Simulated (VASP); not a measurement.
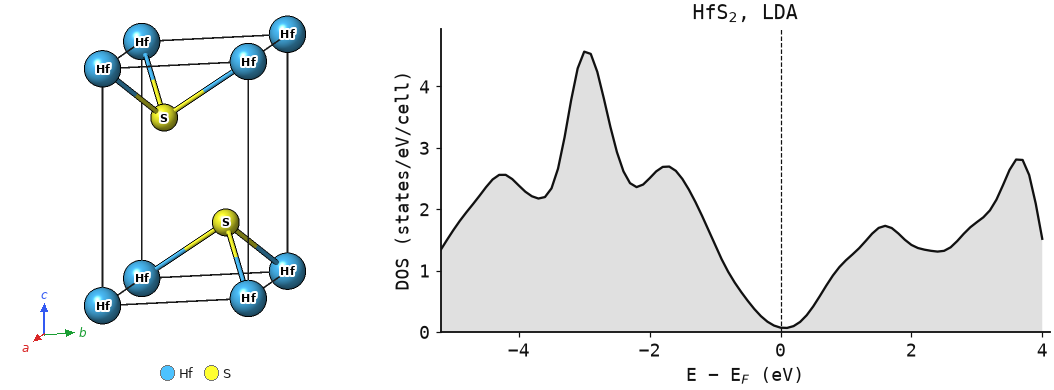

Density of states, beside the structure. Energies are counted from the Fermi level. The DOS curve is built from the levels of the k mesh with Gaussians 0.55 eV wide, which also blur the band edges; ripples of that width can come from the mesh.

Calculation on CdI2-type HfS₂, space group P-3m1, 3 atoms in the cell; a = 3.554 Å, c = 5.678 Å (hexagonal axes).

Level of theory: LDA, VASP PAW LDA potentials, release 64 (Hf_pv, S), no spin polarisation, no spin-orbit coupling, 12×12×6 k mesh, 520 eV cutoff; code VASP.

### Is there a gap at the Fermi level, and how wide?

There is a gap; over the k points computed it is 0.60 eV (indirect; the smallest direct gap on the k mesh is 1.57 eV).

### Where is the tallest peak of the filled states in the window?

Within the window shown, the tallest peak of the filled states lies 2.8 eV under the valence-band top, at about 4.6 states per eV and cell.

Spin-orbit coupling is left out, which matters for Hf. LDA, GGA and most meta-GGA functionals understate gaps. The cell was derived from a database entry in an earlier step, so it needn't be the measured one.

Time and hardware: the LDA band structure behind this (3 atoms in its input) needed 58 s of wall time on one MPI rank of Intel Xeon 6975P-C (Granite Rapids). The command was `mpirun -np 1 vasp_std > vasp.out`. The host was shared with other jobs, which can slow a run.
